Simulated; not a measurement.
**Run report: Ni8H, geometry relaxation (part 2 of 3)**

Continued. System: Ni8H (slab, 9 atoms in the cell). Method: DFT PBE+D3(BJ), scalar-relativistic, plane waves, PAW, spin-polarised; cutoff 420 eV, 7×13×1 k-mesh, Gaussian smearing of 0.1 eV, collinear spins. The structure derives from an entry of the Crystallography Open Database. The input holds or restrains some coordinates.

Geometry of the input (Å; fractional positions):
```
4.9189  0.0000  0.0000
-1.2297  2.1299  0.0000
0.0000  0.0000  25.0244
Ni 0.3333  0.3333  0.3397
Ni 0.8333  0.3333  0.3397
Ni 0.6667  0.6667  0.4199
Ni 0.1667  0.6667  0.4199
Ni 0.0000  0.0000  0.5002
Ni 0.5000  0.0000  0.5002
Ni 0.3333  0.3333  0.5804
Ni 0.8333  0.3333  0.5804
H  0.3333  0.3333  0.6427
```

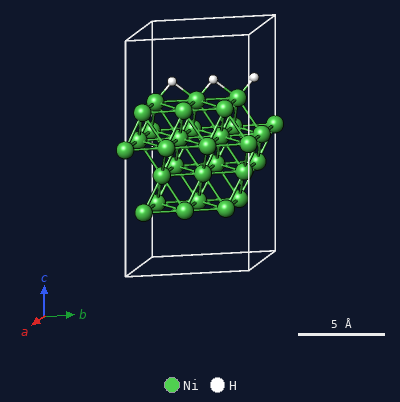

**Figure 1.** The geometry at step 7 of the log (ball-and-stick view of the 1 × 3 repeat of the cell, with the vacuum cut short, seen slightly off an axis).

The program's output, continued:
```
relax step   1: F+E_penalty+E_count = -46733.83804285 eV  Δ(F+E_penalty+E_count) = +0.000e0 eV  max|allowed force component| = 1.162e0 eV/Å  Δτ_max = 0.0000 Å  (14 SCF iters, dr2 threshold 2.25e-5 eV, accepted)
Initial density: handed on by an earlier stage of this run
Starting moments: Σ|m| = 7.16 μB on 9 of 9 sites; this step starts from the density that it was given
Initial wavefunctions: those handed on with the density
iter 1 solved again at ethr=6.16e-6 eV; its pass at ethr=3.10e-3 eV (dr2=8.94e-3 eV) is discarded
SCF iter   1: F=—  HF=-46733.876680 eV  |F-HF|=—  |Δ(HF+E_count)|=         —  Δρ=2.18e-3 (↑1.70e-3 ↓2.18e-3)  dr2=8.75e-3  dr2_m=6.51e-3  M=4.871 μB ∫|m|=5.636 μB  β_m=1.00  ethr=6.16e-6  p=-0.013 e·Å  D=-8.84e-3 V/Å  ΔV_dip=0.22 eV  dr2_dipole=7.46e-5  V_vac-E_F(+/−)=5.33/5.11 eV  ⟨swp⟩=2.4  Hψ=24167  notcnv=0  defer=1001
efield: sawtooth ramp at fractional position 0.9412 (handed on by an earlier solve), width 0.1000; the density the first Hamiltonian is built on has a dipole p = -0.013 e·Å; the dipole correction subtracts the counter field D = -8.84e-3 V/Å, which shifts the + side's vacuum level by +0.22 eV against the − side's; the planar-averaged density in the ramp window peaks in size at 3.5e-6 e/Å³
preconditioner: auto → LDOS  [metal: Δε(μ)=0.004 eV  Ē_g=7.690 eV  σ=0.100 eV  W_gap=0.02  n_scr=22 (ndim 8)  ℏωp=20.6 eV  f_vac=0.617  D(μ)=12.86/eV (n_scr^D=108)]
spin=Collinear: LDOS preconditioning applied to the charge; magnetization (m = ρ↑ − ρ↓) channel mixes plain (no charge-response kernel on spin).
SCF iter   2: F=—  HF=-46733.889076 eV  |F-HF|=—  |Δ(HF+E_count)|=   1.24e-2  Δρ=7.86e-4 (↑5.22e-4 ↓7.86e-4)  dr2=2.31e-3  dr2_m=1.65e-4  M=4.873 μB ∫|m|=5.630 μB  β_m=0.34  ethr=6.04e-6  p=-0.013 e·Å  D=-8.99e-3 V/Å  ΔV_dip=0.22 eV  dr2_dipole=3.78e-5  V_vac-E_F(+/−)=5.33/5.11 eV  ⟨swp⟩=3.0  Hψ=13637  notcnv=0  defer=1001
density mixer auto → msr1: a metal under ldos (density of states about μ 3.28 of a free-electron gas's, 48 screened modes)
SCF iter   3: F=—  HF=-46733.889233 eV  |F-HF|=—  |Δ(HF+E_count)|=   1.57e-4  Δρ=3.80e-4 (↑3.80e-4 ↓3.66e-4)  dr2=9.23e-4  dr2_m=1.04e-4  M=4.874 μB ∫|m|=5.628 μB  β_m=0.57  ethr=1.59e-6  p=-0.013 e·Å  D=-8.76e-3 V/Å  ΔV_dip=0.22 eV  dr2_dipole=1.88e-4  V_vac-E_F(+/−)=5.33/5.11 eV  ⟨swp⟩=2.4  Hψ=11709  notcnv=0  defer=1001
SCF iter   4: F=—  HF=-46733.889614 eV  |F-HF|=—  |Δ(HF+E_count)|=   3.82e-4  Δρ=1.71e-4 (↑1.71e-4 ↓1.38e-4)  dr2=1.64e-4  dr2_m=2.14e-5  M=4.876 μB ∫|m|=5.627 μB  β_m=0.61  ethr=6.37e-7  p=-0.012 e·Å  D=-8.06e-3 V/Å  ΔV_dip=0.20 eV  dr2_dipole=2.33e-5  V_vac-E_F(+/−)=5.31/5.11 eV  ⟨swp⟩=2.0  Hψ=13552  notcnv=0  defer=1001
SCF iter   5: F=—  HF=-46733.889716 eV  |F-HF|=—  |Δ(HF+E_count)|=   1.02e-4  Δρ=1.85e-4 (↑1.85e-4 ↓1.69e-4)  dr2=1.87e-4  dr2_m=1.48e-5  M=4.876 μB ∫|m|=5.626 μB  β_m=0.50  ethr=1.13e-7  p=-0.011 e·Å  D=-7.85e-3 V/Å  ΔV_dip=0.20 eV  dr2_dipole=7.72e-6  V_vac-E_F(+/−)=5.30/5.11 eV  ⟨swp⟩=2.6  Hψ=15701  notcnv=0  defer=1001
SCF iter   6: F=—  HF=-46733.889676 eV  |F-HF|=—  |Δ(HF+E_count)|=   3.95e-5  Δρ=5.90e-5 (↑5.85e-5 ↓5.90e-5)  dr2=2.44e-6  dr2_m=7.20e-6  M=4.876 μB ∫|m|=5.626 μB  β_m=0.67  ethr=1.13e-7  p=-0.011 e·Å  D=-7.76e-3 V/Å  ΔV_dip=0.19 eV  dr2_dipole=5.20e-8  V_vac-E_F(+/−)=5.30/5.11 eV  ⟨swp⟩=2.5  Hψ=15286  notcnv=0  defer=1001
SCF iter   7: F=—  HF=-46733.889689 eV  |F-HF|=—  |Δ(HF+E_count)|=   1.26e-5  Δρ=1.03e-4 (↑4.49e-5 ↓1.03e-4)  dr2=5.55e-5  dr2_m=2.70e-6  M=4.875 μB ∫|m|=5.624 μB  β_m=0.57  ethr=1.69e-9  p=-0.011 e·Å  D=-7.78e-3 V/Å  ΔV_dip=0.19 eV  dr2_dipole=7.21e-6  V_vac-E_F(+/−)=5.31/5.11 eV  ⟨swp⟩=18.2  Hψ=87087  notcnv=0
SCF iter   8: F=-46733.889686 eV  HF=-46733.889686 eV  |F-HF|=3.46e-7  |Δ(HF+E_count)|=   3.23e-6  Δρ=1.46e-5 (↑9.95e-6 ↓1.46e-5)  dr2=8.33e-7  dr2_m=1.64e-7  M=4.875 μB ∫|m|=5.624 μB  ethr=1.69e-9  p=-0.011 e·Å  D=-7.77e-3 V/Å  ΔV_dip=0.19 eV  dr2_dipole=2.00e-8  V_vac-E_F(+/−)=5.31/5.11 eV  ⟨swp⟩=16.6  Hψ=85250  notcnv=0
SCF 2 converged in 8 iterations: F = -46733.889686 eV  dr2 = 8.33e-7
relax step   2: F+E_penalty+E_count = -46733.88968611 eV  Δ(F+E_penalty+E_count) = -5.164e-2 eV  max|allowed force component| = 5.784e-1 eV/Å  Δτ_max = 0.0564 Å  (8 SCF iters, dr2 threshold 8.43e-5 eV, accepted)
[... from here on the SCF iterations and repeated set-up lines of each step are left out, up to the last step ...]
SCF 3 converged in 9 iterations: F = -46733.909962 eV  dr2 = 1.11e-5
relax step   3: F+E_penalty+E_count = -46733.90996181 eV  Δ(F+E_penalty+E_count) = -2.028e-2 eV  max|allowed force component| = 2.190e-1 eV/Å  Δτ_max = 0.2000 Å  (9 SCF iters, dr2 threshold 2.09e-5 eV, accepted)
SCF 4 converged in 10 iterations: F = -46733.947598 eV  dr2 = 8.84e-7
relax step   4: F+E_penalty+E_count = -46733.94759805 eV  Δ(F+E_penalty+E_count) = -3.764e-2 eV  max|allowed force component| = 2.082e-1 eV/Å  Δτ_max = 0.1954 Å  (10 SCF iters, dr2 threshold 6.87e-6 eV, accepted)
SCF 5 converged in 11 iterations: F = -46734.022233 eV  dr2 = 3.57e-6
relax step   5: F+E_penalty+E_count = -46734.02223264 eV  Δ(F+E_penalty+E_count) = -7.463e-2 eV  max|allowed force component| = 3.424e-1 eV/Å  Δτ_max = 0.1953 Å  (11 SCF iters, dr2 threshold 6.21e-6 eV, accepted)
SCF 6 converged in 8 iterations: F = -46734.157532 eV  dr2 = 3.61e-5
relax step   6: F+E_penalty+E_count = -46734.15753160 eV  Δ(F+E_penalty+E_count) = -1.353e-1 eV  max|allowed force component| = 4.652e-1 eV/Å  Δτ_max = 0.1950 Å  (8 SCF iters, dr2 threshold 1.00e-4 eV, accepted)
SCF 7 converged in 8 iterations: F = -46734.330956 eV  dr2 = 1.06e-5
relax step   7: F+E_penalty+E_count = -46734.33095641 eV  Δ(F+E_penalty+E_count) = -1.734e-1 eV  max|allowed force component| = 4.892e-1 eV/Å  Δτ_max = 0.1950 Å  (8 SCF iters, dr2 threshold 1.00e-4 eV, accepted)
SCF 8 converged in 8 iterations: F = -46734.441355 eV  dr2 = 1.10e-5
relax step   8: F+E_penalty+E_count = -46734.44135494 eV  Δ(F+E_penalty+E_count) = -1.104e-1 eV  max|allowed force component| = 2.190e-1 eV/Å  Δτ_max = 0.1948 Å  (8 SCF iters, dr2 threshold 1.00e-4 eV, accepted)
SCF 9 converged in 12 iterations: F = -46734.480361 eV  dr2 = 4.55e-6
relax step   9: F+E_penalty+E_count = -46734.48036147 eV  Δ(F+E_penalty+E_count) = -3.901e-2 eV  max|allowed force component| = 1.688e-1 eV/Å  Δτ_max = 0.1934 Å  (12 SCF iters, dr2 threshold 9.61e-6 eV, accepted)
SCF 10 converged in 12 iterations: F = -46734.526516 eV  dr2 = 1.72e-6
relax step  10: F+E_penalty+E_count = -46734.52651599 eV  Δ(F+E_penalty+E_count) = -4.615e-2 eV  max|allowed force component| = 1.865e-1 eV/Å  Δτ_max = 0.1904 Å  (12 SCF iters, dr2 threshold 5.71e-6 eV, accepted)
SCF 11 converged in 9 iterations: F = -46734.553649 eV  dr2 = 1.25e-5
relax step  11: F+E_penalty+E_count = -46734.55364915 eV  Δ(F+E_penalty+E_count) = -2.713e-2 eV  max|allowed force component| = 7.463e-2 eV/Å  Δτ_max = 0.1938 Å  (9 SCF iters, dr2 threshold 2.07e-5 eV, accepted)
SCF iter   1: F=—  HF=-46734.551833 eV  |F-HF|=—  |Δ(HF+E_count)|=         —  Δρ=1.68e-3 (↑8.37e-4 ↓1.68e-3)  dr2=2.17e-3  dr2_m=2.24e-3  M=4.749 μB ∫|m|=5.443 μB  β_m=1.00  ethr=1.76e-5  p=-0.002 e·Å  D=-1.09e-3 V/Å  ΔV_dip=0.03 eV  dr2_dipole=2.43e-5  V_vac-E_F(+/−)=5.12/5.09 eV  ⟨swp⟩=3.1  Hψ=20061  notcnv=0  defer=1022
efield: sawtooth ramp at fractional position 0.9412 (handed on by an earlier solve), width 0.1000; the density the first Hamiltonian is built on has a dipole p = -0.002 e·Å; the dipole correction subtracts the counter field D = -1.09e-3 V/Å, which shifts the + side's vacuum level by +0.03 eV against the − side's; the planar-averaged density in the ramp window peaks in size at 4.7e-6 e/Å³
preconditioner: auto → LDOS  [metal: Δε(μ)=0.002 eV  Ē_g=7.745 eV  σ=0.100 eV  W_gap=0.01  n_scr=22 (ndim 8)  ℏωp=20.6 eV  f_vac=0.625  D(μ)=13.51/eV (n_scr^D=134)]
spin=Collinear: LDOS preconditioning applied to the charge; magnetization (m = ρ↑ − ρ↓) channel mixes plain (no charge-response kernel on spin).
SCF iter   2: F=—  HF=-46734.554814 eV  |F-HF|=—  |Δ(HF+E_count)|=   2.98e-3  Δρ=6.32e-4 (↑5.68e-4 ↓6.32e-4)  dr2=9.28e-4  dr2_m=3.92e-5  M=4.747 μB ∫|m|=5.441 μB  β_m=0.33  ethr=1.49e-6  p=-0.002 e·Å  D=-1.14e-3 V/Å  ΔV_dip=0.03 eV  dr2_dipole=9.44e-5  V_vac-E_F(+/−)=5.13/5.10 eV  ⟨swp⟩=2.7  Hψ=14624  notcnv=0  defer=1024
density mixer auto → msr1: a metal under ldos (density of states about μ 3.40 of a free-electron gas's, 48 screened modes)
SCF iter   3: F=—  HF=-46734.554901 eV  |F-HF|=—  |Δ(HF+E_count)|=   8.76e-5  Δρ=3.91e-4 (↑3.91e-4 ↓3.30e-4)  dr2=2.60e-4  dr2_m=2.84e-5  M=4.747 μB ∫|m|=5.440 μB  β_m=0.52  ethr=6.40e-7  p=-0.002 e·Å  D=-1.25e-3 V/Å  ΔV_dip=0.03 eV  dr2_dipole=1.11e-5  V_vac-E_F(+/−)=5.13/5.10 eV  ⟨swp⟩=2.1  Hψ=9870  notcnv=0  defer=1024
SCF iter   4: F=—  HF=-46734.555028 eV  |F-HF|=—  |Δ(HF+E_count)|=   1.26e-4  Δρ=1.57e-4 (↑1.50e-4 ↓1.57e-4)  dr2=1.15e-4  dr2_m=7.48e-6  M=4.747 μB ∫|m|=5.441 μB  β_m=0.46  ethr=1.79e-7  p=-0.002 e·Å  D=-1.11e-3 V/Å  ΔV_dip=0.03 eV  dr2_dipole=6.85e-6  V_vac-E_F(+/−)=5.12/5.10 eV  ⟨swp⟩=2.2  Hψ=14754  notcnv=0  defer=1024
SCF iter   5: F=—  HF=-46734.555017 eV  |F-HF|=—  |Δ(HF+E_count)|=   1.04e-5  Δρ=4.83e-5 (↑4.26e-5 ↓4.83e-5)  dr2=4.60e-6  dr2_m=1.98e-6  M=4.747 μB ∫|m|=5.441 μB  β_m=0.63  ethr=7.94e-8  p=-0.002 e·Å  D=-1.15e-3 V/Å  ΔV_dip=0.03 eV  dr2_dipole=4.69e-7  V_vac-E_F(+/−)=5.12/5.09 eV  ⟨swp⟩=2.6  Hψ=15862  notcnv=0  defer=1024
SCF iter   6: F=—  HF=-46734.555024 eV  |F-HF|=—  |Δ(HF+E_count)|=   6.42e-6  Δρ=2.34e-5 (↑1.70e-5 ↓2.34e-5)  dr2=4.45e-6  dr2_m=1.75e-7  M=4.748 μB ∫|m|=5.442 μB  β_m=0.54  ethr=3.17e-9  p=-0.002 e·Å  D=-1.12e-3 V/Å  ΔV_dip=0.03 eV  dr2_dipole=4.32e-7  V_vac-E_F(+/−)=5.12/5.09 eV  ⟨swp⟩=2.5  Hψ=16442  notcnv=0  defer=1024
SCF iter   7: F=—  HF=-46734.555023 eV  |F-HF|=—  |Δ(HF+E_count)|=   3.15e-7  Δρ=1.05e-5 (↑7.32e-6 ↓1.05e-5)  dr2=7.28e-7  dr2_m=1.35e-7  M=4.748 μB ∫|m|=5.442 μB  β_m=0.69  ethr=3.07e-9  p=-0.002 e·Å  D=-1.10e-3 V/Å  ΔV_dip=0.03 eV  dr2_dipole=1.68e-7  V_vac-E_F(+/−)=5.12/5.09 eV  ⟨swp⟩=2.2  Hψ=11198  notcnv=0  defer=1024
SCF iter   8: F=—  HF=-46734.555024 eV  |F-HF|=—  |Δ(HF+E_count)|=   3.92e-7  Δρ=8.14e-6 (↑7.28e-6 ↓8.14e-6)  dr2=4.84e-7  dr2_m=5.68e-8  M=4.748 μB ∫|m|=5.442 μB  β_m=0.60  ethr=5.02e-10  p=-0.002 e·Å  D=-1.10e-3 V/Å  ΔV_dip=0.03 eV  dr2_dipole=3.86e-8  V_vac-E_F(+/−)=5.12/5.09 eV  ⟨swp⟩=2.1  Hψ=12267  notcnv=0  defer=1024
SCF iter   9: F=—  HF=-46734.555024 eV  |F-HF|=—  |Δ(HF+E_count)|=   1.35e-8  Δρ=3.57e-6 (↑3.34e-6 ↓3.57e-6)  dr2=7.43e-8  dr2_m=1.46e-8  M=4.748 μB ∫|m|=5.442 μB  β_m=0.61  ethr=3.34e-10  p=-0.002 e·Å  D=-1.10e-3 V/Å  ΔV_dip=0.03 eV  dr2_dipole=1.82e-8  V_vac-E_F(+/−)=5.12/5.09 eV  ⟨swp⟩=2.0  Hψ=12043  notcnv=0  defer=1024
SCF iter  10: F=—  HF=-46734.555024 eV  |F-HF|=—  |Δ(HF+E_count)|=   2.43e-8  Δρ=2.65e-6 (↑1.51e-6 ↓2.65e-6)  dr2=4.03e-8  dr2_m=5.13e-9  M=4.748 μB ∫|m|=5.442 μB  β_m=0.61  ethr=5.12e-11  p=-0.002 e·Å  D=-1.10e-3 V/Å  ΔV_dip=0.03 eV  dr2_dipole=7.54e-9  V_vac-E_F(+/−)=5.12/5.09 eV  ⟨swp⟩=3.1  Hψ=16223  notcnv=0  defer=1024
SCF iter  11: F=—  HF=-46734.555024 eV  |F-HF|=—  |Δ(HF+E_count)|=   7.15e-9  Δρ=5.33e-6 (↑1.57e-6 ↓5.33e-6)  dr2=3.54e-7  dr2_m=1.59e-8  M=4.748 μB ∫|m|=5.443 μB  β_m=0.57  ethr=2.78e-11  p=-0.002 e·Å  D=-1.10e-3 V/Å  ΔV_dip=0.03 eV  dr2_dipole=1.03e-7  V_vac-E_F(+/−)=5.12/5.09 eV  ⟨swp⟩=2.0  Hψ=12017  notcnv=0  defer=1024
SCF iter  12: F=-46734.555024 eV  HF=-46734.555024 eV  |F-HF|=9.59e-8  |Δ(HF+E_count)|=   1.91e-9  Δρ=3.14e-6 (↑6.61e-7 ↓3.14e-6)  dr2=8.39e-8  dr2_m=4.84e-9  M=4.748 μB ∫|m|=5.443 μB  ethr=2.78e-11  p=-0.002 e·Å  D=-1.10e-3 V/Å  ΔV_dip=0.03 eV  dr2_dipole=2.01e-8  V_vac-E_F(+/−)=5.12/5.09 eV  ⟨swp⟩=16.7  Hψ=65534  notcnv=0
SCF 12 converged in 12 iterations: F = -46734.555024 eV  dr2 = 8.39e-8
relax step  12: F+E_penalty+E_count = -46734.55502355 eV  Δ(F+E_penalty+E_count) = -1.374e-3 eV  max|allowed force component| = 6.645e-3 eV/Å  Δτ_max = 0.0253 Å  (12 SCF iters, accepted)
WARN: The output density's exchange-correlation potential varies sharply where the density is thin. Do not read a vacuum level from v_tot or v_xc, or from such a field of the output density. On a cell that repeats whose density bears no net charge and no dipole along the vacuum's axis use v_es (v_loc + v_h of the components); under efield.dipole_correction with no amplitude use v_es + v_field, which holds any external_charges[].barrier, or the levels of the report's work_function block, which leave it out; under a non-zero efield.amplitude the vacuum is tilted and has no level; on a cell that repeats and bears such a dipole with no correction it is tilted too, and efield.dipole_correction with no amplitude gives each side of its ramp a level where efield: is served; in a cell that repeats whose density bears a net charge (total_charge, or a fill off its count) it is curved and has none; of a slab under crystal.periodic whose density bears no net charge use v_es, which has a level on each side, short of where the two are joined; of another it falls or rises all the way out and has none; of a slab beside external_charges read slab_vacuum_level instead, which it has where they leave it neutral. The grid or the basis barely resolves most such structure, and the values can differ between equally converged runs; as a rule a tighter scf.convergence.dr2_threshold does not remove it. Where the density itself ripples (under the LDA too) a higher basis.ecutwfc lessens it. The files hold the spikes' plane waves up to the density's cutoff. Files: v_tot_of_output_density and the like, and their columns of v_z.tsv (output.write_potential); v_xc_of_output_density and the like, and their columns of v_comp_z.tsv (output.write_potential_components). Measured: with its Gaussian average of σ = 0.25 Å subtracted twice, the exchange-correlation potential is over 0.1 eV at 42 of the grid points where the equally averaged density (valence and model cores) is under 1e-3 e/Å³, and 0.174 eV at the most among them, at an averaged density of 1.0e-8 e/Å³. See output.write_potential in the manual, Limitations
SCF converged after 12 iterations
Magnetization: 4.7483 μB (74.8742 up, 70.1258 down)
Absolute magnetization: 5.4481 μB (∫|ρ↑−ρ↓|, with the PAW one-centre terms)
Spin contamination: 0.0656 ħ² per cell (⟨S²⟩ above its minimum at these occupations)
Per-site moments (μB) at R_I (Å): [(0.7027215064039168, 1.0145227058206039), (0.7171464320483162, 1.0145227058206039), (0.7150782769343222, 1.0116509928931416), (0.7086209449697362, 1.010317902717031), (0.7209372235917002, 1.010317902717031), (0.6282761456631742, 1.0132947911909782), (0.31047073352195786, 0.6882660373551743), (0.48936224694653474, 0.711678213472223), (-0.0050790793816077465, 0.6882660373551743)]
Free energy (F): -46734.555024 eV
Harris-Foulkes:  -46734.555024 eV  (|F-HF|=9.59e-8)
Internal energy: -46734.487383 eV  (E = F + TS)
E sigma→0 (E₀):  -46734.521203 eV
Entropy (-TS):   -0.067640 eV (-7.516 meV/atom)
Fermi energy:    2.734815 eV
Dipole field:    D = -0.001266 V/Å  (p = -0.001834 e·Å, saw-weighted, corrected)
Work function:   Φ+ = 5.1239 eV   Φ− = 5.0922 eV
Levels:          The Fermi level and band energies are counted from a zero that moves with the ramp; work functions are not
--- Per-component energies (eV) ---
  E_band       = -4492.503332
  E_kinetic    = 2271.813086
  E_local      = -380952.455328  (includes V_loc(G=0)·N_el)
  E_nonlocal   = 5091.488494
  E_hartree    = 187094.924985
  E_xc         = -685.377693
  E_vxc        = -883.583910  (∫ρ·V_xc dr)
  E_paw        = -13042.281153  (= ΣΔE_a)
  E_vpaw       = -4209.534041  (= ΣTr[D̂ρ^β])
  E_aug_tail   = 0.003183  (compensation charges beyond the density's cutoff)
  E_efield     = 0.000001  (sawtooth field / dipole correction)
  E_vefield    = -0.137191  (∫n·V_field dr)
  E_ewald      = 153490.294911
  E_disp       = -2.897869  (pairwise vdW)
  E_smearing   = -0.067640  (= −TS)
  E_closure    = 0.000000  (closes the sum)
  Σ components = -46734.555024   (vs F -46734.555024, Δ=0.00e0)
--- Forces (eV/Å), atoms counted from 1 ---
  atom   1  Ni     0.00699388     0.00205520     0.02014592
  atom   2  Ni    -0.00452175    -0.00197380     0.00372481
  atom   3  Ni    -0.02502503    -0.01253948    -0.03372920
  atom   4  Ni     0.02762049     0.01599023     0.00996585
  atom   5  Ni    -0.00120485    -0.00133488     0.00232628
  atom   6  Ni     0.00140813     0.00004532    -0.00246271
  atom   7  Ni    -0.00056157     0.00310023     0.00030175
  atom   8  Ni    -0.00664464    -0.00327172    -0.00134258
  atom   9  H      0.00194529    -0.00206832     0.00114281
  max |Σ_I F_I| component: 7.29e-5 eV/Å
--- Band table (eV; the first three rows and the last of 92) ---
```

Run time: a run of the PBE+D3(BJ) relaxation behind this (9 atoms in its input) took 9.8 min of wall time on 4 threads of Intel Xeon 6975P-C (Granite Rapids), with a peak memory of 2.1 GiB. Launch command: `dft run input.yaml --threads 4 --pin off --max-ram 10240MiB --backend cpu --events-out ev --progress --plain --runs-dir out`. The host was shared, and the program was a development build.
